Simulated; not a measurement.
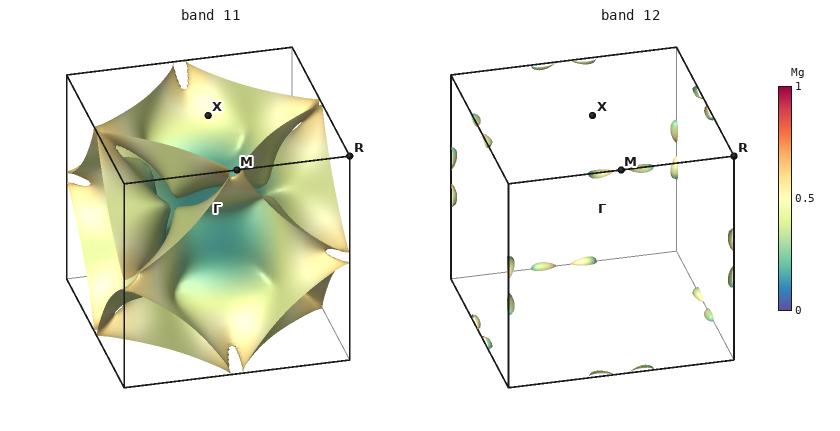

Fermi surface of YMg (space group Pm-3m, No. 221), coloured by the weight of the states on Mg (Voronoi cells).

Theory: DFT LDA, scalar-relativistic, plane waves, PAW; levels and slopes on a dense k mesh at the converged density. No spin polarisation. Mesh 32×32×32, interpolated with the band slopes. The geometry was not relaxed.

Q: How much Mg character do the sheets have, and what else?

A: Band 11: Y (59 %) and Mg (41 %). Band 12: Y (55 %) and Mg (45 %).

Spin-orbit coupling is left out; with Y it can split, shift or remove sheets.

Timing: the run behind this (2 atoms in its input) took 34 s (wall time) on one thread of Arm Neoverse V2, with a peak memory of 0.71 GiB. The host was shared, so the time is rough. The program was a development build.
